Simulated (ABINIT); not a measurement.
## BeTe: G0W0 calculation (part 3 of 3)

BeTe (F-43m, 2 atoms in the cell); Kohn-Sham DFT of a periodic cell, PBE, PseudoDojo NC SR PBE v0.4.1 standard, G0W0, no spin polarisation (ABINIT 10.8.3); cutoff 952.4 eV, 6×6×6 k-mesh, fixed occupations. The structure derives from an entry of the Crystallography Open Database.

Geometry of the input (Å; fractional positions):
```
0.0000  2.7700  2.7700
2.7700  0.0000  2.7700
2.7700  2.7700  0.0000
Te 0.7500  0.7500  0.7500
Be 0.0000  0.0000  0.0000
```

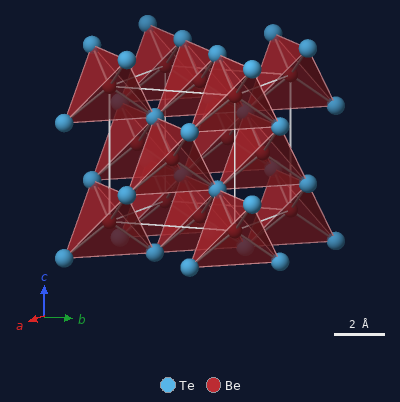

The structure as given in the input (polyhedral view of the cell 4 times as large as that of the calculation, set on its symmetry axes, seen slightly off an axis; polyhedra are completed across the faces of the cell).

What the program printed, continued:
```
--------------------------------------------------------------------------------
  q-point number  9        q = (-0.166667, 0.166667, 0.000000) [r.l.u.]
--------------------------------------------------------------------------------
  Average fulfillment of the sum rule on Im[epsilon] for q-point    9 :    219.93  [%]

--------------------------------------------------------------------------------
  q-point number 10        q = ( 0.333333, 0.333333, 0.000000) [r.l.u.]
--------------------------------------------------------------------------------
  Average fulfillment of the sum rule on Im[epsilon] for q-point   10 :    195.32  [%]

--------------------------------------------------------------------------------
  q-point number 11        q = ( 0.500000, 0.333333, 0.000000) [r.l.u.]
--------------------------------------------------------------------------------
  Average fulfillment of the sum rule on Im[epsilon] for q-point   11 :    187.19  [%]

--------------------------------------------------------------------------------
  q-point number 12        q = (-0.333333, 0.333333, 0.000000) [r.l.u.]
--------------------------------------------------------------------------------
  Average fulfillment of the sum rule on Im[epsilon] for q-point   12 :    186.43  [%]

--------------------------------------------------------------------------------
  q-point number 13        q = ( 0.500000, 0.500000, 0.000000) [r.l.u.]
--------------------------------------------------------------------------------
  Average fulfillment of the sum rule on Im[epsilon] for q-point   13 :    185.77  [%]

--------------------------------------------------------------------------------
  q-point number 14        q = ( 0.500000, 0.333333, 0.166667) [r.l.u.]
--------------------------------------------------------------------------------
  Average fulfillment of the sum rule on Im[epsilon] for q-point   14 :    191.08  [%]

--------------------------------------------------------------------------------
  q-point number 15        q = (-0.333333, 0.333333, 0.166667) [r.l.u.]
--------------------------------------------------------------------------------
  Average fulfillment of the sum rule on Im[epsilon] for q-point   15 :    186.45  [%]

--------------------------------------------------------------------------------
  q-point number 16        q = (-0.333333, 0.500000, 0.166667) [r.l.u.]
--------------------------------------------------------------------------------
  Average fulfillment of the sum rule on Im[epsilon] for q-point   16 :    185.54  [%]

================================================================================
== DATASET  4 ==================================================================

--- !DatasetInfo
iteration_state: {dtset: 4, }
dimensions: {natom: 2, nkpt: 16, mband: 80, nsppol: 1, nspinor: 1, nspden: 1, mpw: 2874, }
cutoff_energies: {ecut:  35.0, pawecutdg:  -1.0, }
electrons: {nelect:   2.00000000E+01, charge:   0.00000000E+00, occopt:   1.00000000E+00, tsmear:   1.00000000E-02, }
meta: {optdriver: 4, gwcalctyp: 0, }
...

 mkfilename : getwfk/=0, take file _WFK from output of DATASET   2.

 mkfilename : getscr/=0, take file _SCR from output of DATASET   3.

 Exchange-correlation functional for the present dataset will be:
  GGA: Perdew-Burke-Ernzerhof functional - ixc=11
  J.P.Perdew, K.Burke, M.Ernzerhof, PRL 77, 3865 (1996)

 SIGMA: Calculation of the GW corrections

 Based on a program developped by R.W. Godby, V. Olevano, G. Onida, and L. Reining.
 Incorporated in ABINIT by V. Olevano, G.-M. Rignanese, and M. Torrent.

 Real(R)+Recip(G) space primitive vectors, cartesian coordinates (Bohr,Bohr^-1):
 R(1)=  0.0000000  5.2345414  5.2345414  G(1)= -0.0955194  0.0955194  0.0955194
 R(2)=  5.2345414  0.0000000  5.2345414  G(2)=  0.0955194 -0.0955194  0.0955194
 R(3)=  5.2345414  5.2345414  0.0000000  G(3)=  0.0955194  0.0955194 -0.0955194
 Unit cell volume ucvol=  2.8685730E+02 bohr^3
 Angles (23,13,12)=  6.00000000E+01  6.00000000E+01  6.00000000E+01 degrees

--- Pseudopotential description ------------------------------------------------
- pspini: atom type   1  psp file is ./Te.upf
  52.00000  16.00000  171031                  znucl, zion, pspdat
12 -101130 2 -1 1294                          pspcod,pspxc,lmax,lloc,mmax
     nproj     2     2     2

- pspini: atom type   2  psp file is ./Be.upf
   4.00000   4.00000  171031                  znucl, zion, pspdat
12 -101130 1 -1 1358                          pspcod,pspxc,lmax,lloc,mmax
     nproj     2     2     0

--------------------------------------------------------------------------------

 ==== K-mesh for the wavefunctions ====
 Number of points in the irreducible wedge :    16
 Reduced coordinates and weights :

     1)     0.00000000E+00  0.00000000E+00  0.00000000E+00       0.00463
     2)     1.66666667E-01  0.00000000E+00  0.00000000E+00       0.03704
     3)     3.33333333E-01  0.00000000E+00  0.00000000E+00       0.03704
     4)     5.00000000E-01  0.00000000E+00  0.00000000E+00       0.01852
   [... 12 further points ...]

 Together with 24 symmetry operations and time-reversal symmetry
 yields   216 points in the full Brillouin Zone.

 ==== Q-mesh for screening function ====
 Number of points in the irreducible wedge :    16
 Reduced coordinates and weights :

     1)     0.00000000E+00  0.00000000E+00  0.00000000E+00       0.00463
     2)     1.66666667E-01  0.00000000E+00  0.00000000E+00       0.03704
     3)     3.33333333E-01  0.00000000E+00  0.00000000E+00       0.03704
     4)     5.00000000E-01  0.00000000E+00  0.00000000E+00       0.01852
   [... 12 further points ...]

 Together with 24 symmetry operations and time-reversal symmetry
 yields   216 points in the full Brillouin Zone.

 vcoul_init : cutoff-mode = AUXILIARY_FUNCTION
 q-points for optical limit:   1
     1)      0.000010    0.000020    0.000030
 setmesh: FFT mesh size selected  =    40x   40x   40
          total number of points  =        64000

 Number of electrons calculated from density =   20.0000; Expected =   20.0000
 average of density, n =  0.069721
 r_s =    1.5072
 omega_plasma =   25.4705 [eV]

 === KS Band Gaps ===
  >>>> For spin  1
   Minimum direct gap =   3.6052 [eV], located at k-point      :   0.0000  0.0000  0.0000
   Fundamental gap    =   1.8640 [eV], Top of valence bands at :   0.0000  0.0000  0.0000
                                       Bottom of conduction at :   0.5000  0.5000  0.0000
 SIGMA fundamental parameters:
 PLASMON POLE MODEL  1
 number of plane-waves for SigmaX                 2741
 number of plane-waves for SigmaC and W            169
 number of plane-waves for wavefunctions          2741
 number of bands                                    80
 number of independent spin polarizations            1
 number of spinorial components                      1
 number of k-points in IBZ                          16
 number of q-points in IBZ                          16
 number of symmetry operations                      24
 number of k-points in BZ                          216
 number of q-points in BZ                          216
 number of frequencies for dSigma/dE                 9
 frequency step for dSigma/dE [eV]                0.25
 number of omega for Sigma on real axis              0
 max omega for Sigma on real axis  [eV]           0.00
 zcut for avoiding poles [eV]                     0.10

 EPSILON^-1 parameters (SCR file):
 dimension of the eps^-1 matrix on file            169
 dimension of the eps^-1 matrix used               169
 number of plane-waves for wavefunctions          1363
 number of bands                                    80
 number of q-points in IBZ                          16
 number of frequencies                               2
 number of real frequencies                          1
 number of imag frequencies                          1

 matrix elements of self-energy operator (all in [eV])

 Perturbative Calculation

--- !SelfEnergy_ee
iteration_state: {dtset: 4, }
kpoint     : [   0.000,    0.000,    0.000, ]
spin       : 1
KS_gap     :    3.605
QP_gap     :    5.256
Delta_QP_KS:    1.650
data: !SigmaeeData |
     Band     E0 <VxcDFT>   SigX SigC(E0)      Z dSigC/dE  Sig(E)    E-E0       E
        8   4.660 -12.662 -15.309   0.959   0.806  -0.240 -14.023  -1.362   3.298
        9   4.660 -12.662 -15.309   0.959   0.806  -0.240 -14.023  -1.362   3.298
       10   4.660 -12.662 -15.309   0.959   0.806  -0.240 -14.023  -1.362   3.298
       11   8.265 -10.444  -5.875  -4.211   0.806  -0.241 -10.155   0.289   8.554
       12   8.265 -10.444  -5.875  -4.211   0.806  -0.241 -10.155   0.289   8.554
       13   8.265 -10.444  -5.875  -4.211   0.806  -0.241 -10.155   0.289   8.554
...

--- !SelfEnergy_ee
iteration_state: {dtset: 4, }
kpoint     : [   0.167,    0.000,    0.000, ]
spin       : 1
KS_gap     :    4.005
QP_gap     :    5.537
Delta_QP_KS:    1.532
data: !SigmaeeData |
     Band     E0 <VxcDFT>   SigX SigC(E0)      Z dSigC/dE  Sig(E)    E-E0       E
        9   4.249 -12.400 -15.058   1.016   0.805  -0.243 -13.721  -1.321   2.928
       10   4.249 -12.400 -15.058   1.016   0.805  -0.243 -13.721  -1.321   2.928
       11   8.254 -10.825  -6.314  -4.250   0.807  -0.239 -10.614   0.211   8.465
       12   8.848 -10.660  -6.013  -4.336   0.804  -0.244 -10.411   0.249   9.097
       13   8.848 -10.660  -6.013  -4.336   0.804  -0.244 -10.411   0.249   9.097
...

--- !SelfEnergy_ee
iteration_state: {dtset: 4, }
kpoint     : [   0.333,    0.000,    0.000, ]
spin       : 1
KS_gap     :    4.332
QP_gap     :    5.845
Delta_QP_KS:    1.514
data: !SigmaeeData |
     Band     E0 <VxcDFT>   SigX SigC(E0)      Z dSigC/dE  Sig(E)    E-E0       E
        9   3.674 -12.184 -15.033   1.198   0.801  -0.248 -13.506  -1.322   2.352
       10   3.674 -12.184 -15.033   1.198   0.801  -0.248 -13.506  -1.322   2.352
       11   8.005 -10.990  -6.551  -4.201   0.808  -0.238 -10.798   0.192   8.197
       12   9.309 -10.396  -5.649  -4.433   0.805  -0.243 -10.143   0.253   9.562
       13   9.309 -10.396  -5.649  -4.433   0.805  -0.243 -10.143   0.253   9.562
...

--- !SelfEnergy_ee
iteration_state: {dtset: 4, }
kpoint     : [   0.500,    0.000,    0.000, ]
spin       : 1
KS_gap     :    4.454
QP_gap     :    5.973
Delta_QP_KS:    1.519
data: !SigmaeeData |
     Band     E0 <VxcDFT>   SigX SigC(E0)      Z dSigC/dE  Sig(E)    E-E0       E
        9   3.450 -12.129 -15.079   1.282   0.800  -0.250 -13.463  -1.335   2.115
       10   3.450 -12.129 -15.079   1.282   0.800  -0.250 -13.463  -1.335   2.115
       11   7.904 -11.057  -6.643  -4.187   0.808  -0.238 -10.873   0.184   8.088
       12   9.261 -10.145  -5.431  -4.400   0.807  -0.240  -9.892   0.253   9.514
       13   9.261 -10.145  -5.431  -4.400   0.807  -0.240  -9.892   0.253   9.514
...

--- !SelfEnergy_ee
iteration_state: {dtset: 4, }
kpoint     : [   0.167,    0.167,    0.000, ]
spin       : 1
KS_gap     :    4.087
QP_gap     :    5.609
Delta_QP_KS:    1.523
data: !SigmaeeData |
     Band     E0 <VxcDFT>   SigX SigC(E0)      Z dSigC/dE  Sig(E)    E-E0       E
        9   3.564 -11.975 -14.745   1.162   0.801  -0.248 -13.264  -1.289   2.275
       10   3.564 -11.975 -14.745   1.162   0.801  -0.248 -13.264  -1.289   2.275
       11   7.651 -10.065  -5.711  -4.065   0.809  -0.236  -9.831   0.233   7.884
       12   9.922 -11.126  -6.291  -4.564   0.799  -0.252 -10.909   0.217  10.139
       13   9.922 -11.126  -6.291  -4.564   0.799  -0.252 -10.909   0.217  10.139
...

--- !SelfEnergy_ee
iteration_state: {dtset: 4, }
kpoint     : [   0.333,    0.167,    0.000, ]
spin       : 1
KS_gap     :    4.913
QP_gap     :    6.396
Delta_QP_KS:    1.484
data: !SigmaeeData |
     Band     E0 <VxcDFT>   SigX SigC(E0)      Z dSigC/dE  Sig(E)    E-E0       E
        9   2.956 -11.855 -14.794   1.328   0.798  -0.253 -13.140  -1.285   1.671
       10   2.984 -11.792 -14.804   1.370   0.798  -0.253 -13.102  -1.310   1.675
       11   7.897 -10.032  -5.703  -4.114   0.810  -0.235  -9.858   0.174   8.071
       12   9.825 -10.997  -6.064  -4.700   0.799  -0.252 -10.811   0.186  10.011
...

--- !SelfEnergy_ee
iteration_state: {dtset: 4, }
kpoint     : [   0.500,    0.167,    0.000, ]
spin       : 1
KS_gap     :    5.171
QP_gap     :    6.672
Delta_QP_KS:    1.501
data: !SigmaeeData |
     Band     E0 <VxcDFT>   SigX SigC(E0)      Z dSigC/dE  Sig(E)    E-E0       E
        9   2.234 -11.614 -14.845   1.590   0.793  -0.260 -12.916  -1.302   0.932
       10   2.919 -11.835 -14.911   1.414   0.798  -0.254 -13.161  -1.326   1.594
       11   8.090  -9.953  -5.562  -4.175   0.811  -0.233  -9.778   0.175   8.265
       12   9.969 -10.983  -6.180  -4.606   0.801  -0.249 -10.825   0.157  10.127
...

--- !SelfEnergy_ee
iteration_state: {dtset: 4, }
kpoint     : [  -0.333,    0.167,    0.000, ]
spin       : 1
KS_gap     :    5.095
QP_gap     :    6.633
Delta_QP_KS:    1.538
data: !SigmaeeData |
     Band     E0 <VxcDFT>   SigX SigC(E0)      Z dSigC/dE  Sig(E)    E-E0       E
        9   1.968 -11.461 -14.788   1.674   0.791  -0.263 -12.769  -1.309   0.660
       10   3.386 -12.058 -14.989   1.277   0.800  -0.250 -13.381  -1.323   2.063
       11   8.481 -10.315  -5.758  -4.291   0.808  -0.237 -10.100   0.215   8.696
       12   9.957 -10.506  -5.523  -4.669   0.801  -0.249 -10.255   0.251  10.208
...

--- !SelfEnergy_ee
iteration_state: {dtset: 4, }
kpoint     : [  -0.167,    0.167,    0.000, ]
spin       : 1
KS_gap     :    4.737
QP_gap     :    6.337
Delta_QP_KS:    1.600
data: !SigmaeeData |
     Band     E0 <VxcDFT>   SigX SigC(E0)      Z dSigC/dE  Sig(E)    E-E0       E
        9   2.580 -11.509 -14.530   1.426   0.796  -0.256 -12.778  -1.269   1.312
       10   4.105 -12.412 -15.143   1.076   0.803  -0.245 -13.741  -1.329   2.775
       11   8.842 -10.823  -6.039  -4.448   0.805  -0.243 -10.553   0.271   9.112
       12   9.145 -10.574  -5.739  -4.509   0.802  -0.247 -10.312   0.262   9.407
...

--- !SelfEnergy_ee
iteration_state: {dtset: 4, }
kpoint     : [   0.333,    0.333,    0.000, ]
spin       : 1
KS_gap     :    4.552
QP_gap     :    6.013
Delta_QP_KS:    1.461
data: !SigmaeeData |
     Band     E0 <VxcDFT>   SigX SigC(E0)      Z dSigC/dE  Sig(E)    E-E0       E
        9   2.300 -11.556 -14.841   1.605   0.794  -0.259 -12.890  -1.334   0.966
       10   2.300 -11.556 -14.841   1.605   0.794  -0.259 -12.890  -1.334   0.966
       11   6.852  -9.549  -5.504  -3.890   0.814  -0.229  -9.422   0.127   6.979
       12   8.129  -9.443  -5.133  -4.138   0.814  -0.229  -9.304   0.139   8.268
...

--- !SelfEnergy_ee
iteration_state: {dtset: 4, }
kpoint     : [   0.500,    0.333,    0.000, ]
spin       : 1
KS_gap     :    4.994
QP_gap     :    6.435
Delta_QP_KS:    1.441
data: !SigmaeeData |
     Band     E0 <VxcDFT>   SigX SigC(E0)      Z dSigC/dE  Sig(E)    E-E0       E
        9   1.265 -11.050 -14.647   1.910   0.788  -0.269 -12.379  -1.329  -0.064
       10   2.145 -11.534 -14.899   1.667   0.793  -0.260 -12.881  -1.347   0.798
       11   7.140  -9.409  -5.346  -3.948   0.815  -0.227  -9.315   0.094   7.233
       12   8.722  -9.915  -5.443  -4.286   0.809  -0.236  -9.765   0.150   8.872
...

--- !SelfEnergy_ee
iteration_state: {dtset: 4, }
kpoint     : [  -0.333,    0.333,    0.000, ]
spin       : 1
KS_gap     :    5.065
QP_gap     :    6.533
Delta_QP_KS:    1.468
data: !SigmaeeData |
     Band     E0 <VxcDFT>   SigX SigC(E0)      Z dSigC/dE  Sig(E)    E-E0       E
        9   0.419 -10.694 -14.681   2.236   0.781  -0.281 -12.061  -1.367  -0.949
       10   2.589 -11.704 -14.901   1.521   0.795  -0.257 -13.037  -1.333   1.256
       11   7.654  -9.584  -5.359  -4.059   0.814  -0.229  -9.449   0.135   7.790
       12  11.638 -10.320  -4.793  -5.218   0.792  -0.263 -10.075   0.244  11.882
...

--- !SelfEnergy_ee
iteration_state: {dtset: 4, }
kpoint     : [   0.500,    0.500,    0.000, ]
spin       : 1
KS_gap     :    4.687
QP_gap     :    6.085
Delta_QP_KS:    1.397
data: !SigmaeeData |
     Band     E0 <VxcDFT>   SigX SigC(E0)      Z dSigC/dE  Sig(E)    E-E0       E
        9   1.837 -11.439 -14.933   1.775   0.791  -0.264 -12.799  -1.360   0.477
       10   1.837 -11.439 -14.933   1.775   0.791  -0.264 -12.799  -1.360   0.477
       11   6.524  -8.999  -5.110  -3.844   0.818  -0.222  -8.962   0.037   6.561
       12   7.285  -9.771  -5.617  -3.932   0.813  -0.230  -9.590   0.181   7.465
...

--- !SelfEnergy_ee
iteration_state: {dtset: 4, }
kpoint     : [   0.500,    0.333,    0.167, ]
spin       : 1
KS_gap     :    6.108
QP_gap     :    7.545
Delta_QP_KS:    1.437
data: !SigmaeeData |
     Band     E0 <VxcDFT>   SigX SigC(E0)      Z dSigC/dE  Sig(E)    E-E0       E
        9   1.408 -11.169 -14.728   1.878   0.788  -0.269 -12.494  -1.325   0.083
       10   2.532 -11.540 -14.637   1.466   0.796  -0.257 -12.838  -1.297   1.235
       11   8.639 -10.119  -5.632  -4.314   0.807  -0.239  -9.980   0.140   8.779
       12   9.647  -9.470  -4.881  -4.422   0.809  -0.235  -9.335   0.135   9.782
...

--- !SelfEnergy_ee
iteration_state: {dtset: 4, }
kpoint     : [  -0.333,    0.333,    0.167, ]
spin       : 1
KS_gap     :    7.070
QP_gap     :    8.515
Delta_QP_KS:    1.444
data: !SigmaeeData |
     Band     E0 <VxcDFT>   SigX SigC(E0)      Z dSigC/dE  Sig(E)    E-E0       E
        9   0.961 -11.116 -14.903   2.066   0.784  -0.275 -12.466  -1.350  -0.389
       10   2.077 -11.299 -14.545   1.606   0.793  -0.261 -12.600  -1.301   0.777
       11   9.148  -9.694  -5.164  -4.352   0.809  -0.236  -9.550   0.144   9.291
       12   9.495 -10.595  -5.934  -4.500   0.803  -0.245 -10.466   0.129   9.625
...

--- !SelfEnergy_ee
iteration_state: {dtset: 4, }
kpoint     : [  -0.333,    0.500,    0.167, ]
spin       : 1
KS_gap     :    7.024
QP_gap     :    8.344
Delta_QP_KS:    1.320
data: !SigmaeeData |
     Band     E0 <VxcDFT>   SigX SigC(E0)      Z dSigC/dE  Sig(E)    E-E0       E
        9   1.048 -11.028 -14.781   2.019   0.786  -0.272 -12.391  -1.363  -0.315
       10   1.352 -10.926 -14.395   1.822   0.789  -0.268 -12.225  -1.299   0.052
       11   8.376  -9.688  -5.467  -4.195   0.811  -0.232  -9.667   0.021   8.396
       12   8.965 -10.075  -5.453  -4.352   0.808  -0.238  -9.857   0.218   9.183
...

 New Fermi energy :        1.811595E-01 Ha ,    4.929602E+00 eV

 === QP Band Gaps ===
  >>>> For spin  1
   Minimum direct gap =   5.2556 [eV], located at k-point      :   0.0000  0.0000  0.0000
   Fundamental gap    =   3.2629 [eV], Top of valence bands at :   0.0000  0.0000  0.0000
                                       Bottom of conduction at :   0.5000  0.5000  0.0000

== END DATASET(S) ==============================================================
================================================================================

 -outvars: echo values of variables after computation  --------
            acell      7.4027593966E+00  7.4027593966E+00  7.4027593966E+00 Bohr
           etotal1    -1.1883753163E+02
           etotal3     0.0000000000E+00
           etotal4     0.0000000000E+00
            fcart1    -0.0000000000E+00 -0.0000000000E+00 -0.0000000000E+00
                      -0.0000000000E+00 -0.0000000000E+00 -0.0000000000E+00
            fcart3     0.0000000000E+00  0.0000000000E+00  0.0000000000E+00
                       0.0000000000E+00  0.0000000000E+00  0.0000000000E+00
            fcart4     0.0000000000E+00  0.0000000000E+00  0.0000000000E+00
                       0.0000000000E+00  0.0000000000E+00  0.0000000000E+00
            rprim      0.0000000000E+00  7.0710678120E-01  7.0710678120E-01
                       7.0710678120E-01  0.0000000000E+00  7.0710678120E-01
                       7.0710678120E-01  7.0710678120E-01  0.0000000000E+00
           strten1    -1.1304914377E-04 -1.1304914377E-04 -1.1304914377E-04
                       0.0000000000E+00  0.0000000000E+00  0.0000000000E+00
           strten3     0.0000000000E+00  0.0000000000E+00  0.0000000000E+00
                       0.0000000000E+00  0.0000000000E+00  0.0000000000E+00
           strten4     0.0000000000E+00  0.0000000000E+00  0.0000000000E+00
                       0.0000000000E+00  0.0000000000E+00  0.0000000000E+00
           xangst      4.1550000001E+00  4.1550000001E+00  4.1550000001E+00
                       0.0000000000E+00  0.0000000000E+00  0.0000000000E+00
             xred      7.5000000000E-01  7.5000000000E-01  7.5000000000E-01
                       0.0000000000E+00  0.0000000000E+00  0.0000000000E+00
 Calculation completed.
```

Key numbers:

| quantity | value |
| --- | --- |
| outcome | converged |
| space group (tolerance 0.01 Å) | F-43m (216) |
| electrons treated | 20 |
| quasiparticle gap | 3.26 eV |
| gap on the k-point mesh | 1.86 eV |

Notes:

Further notes kept with the run: Slow version without MPI-IO support. Processors send data to master. Points of doubt noted for this run: cutoff too low for stress.

Hardware: 4 MPI ranks of Arm Neoverse V1. The host was shared with other jobs.
